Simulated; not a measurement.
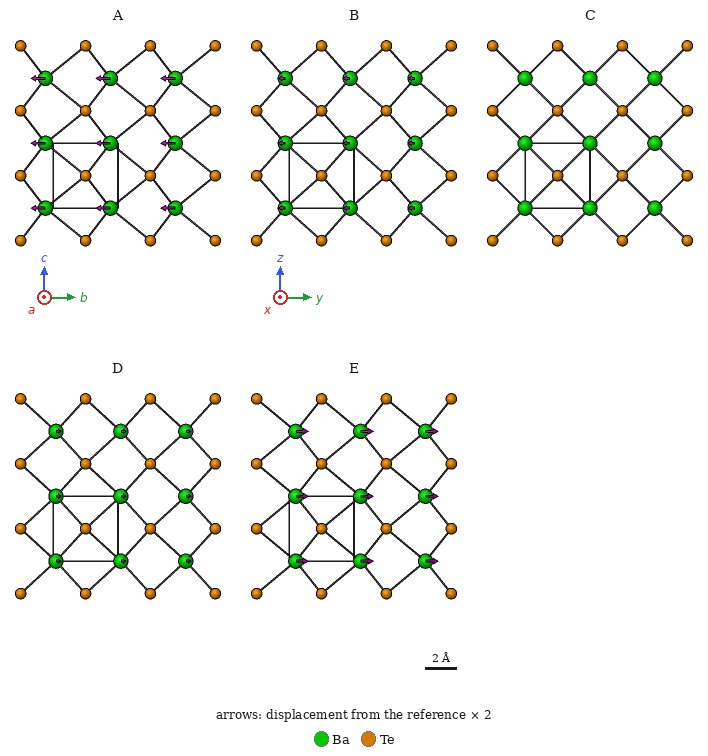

Frames of a one-coordinate scan of crystalline BaTe (Pm-3m). Style: ball-and-stick. Shown: the cell of the calculation, repeated 1 × 2 × 2 with one cell outlined, along the a axis. Purple arrows: displacements from the reference.

Level of theory: DFT PBE, scalar-relativistic, plane waves, PAW. Set-up: plane-wave cutoff 420 eV; k-point mesh 6 × 6 × 6; occupations gaussian; smearing width 0.05 eV; no spin polarisation. Energies (free energies at the smearing named) are counted from the cell as listed in its source, which wasn't relaxed.

Q: Which coordinate changes from frame to frame?

A: The whole Ba sublattice is shifted rigidly, along Cartesian [0 1 0], all else fixed. In the frames the displacement is −0.50 Å (A), −0.25 Å (B), 0.00 Å (C), 0.1875 Å (D), 0.4375 Å (E). Their energies are 127.5 meV/cell, 28.0 meV/cell, 0.0 meV/cell, 15.3 meV/cell, 94.5 meV/cell.

Timing: 9 of the runs behind this (PBE single point; inputs of 2 atoms) took 1.6 to 6.9 s of wall time each (median 4.4 s), on one thread (processor not recorded). The program was a development build.
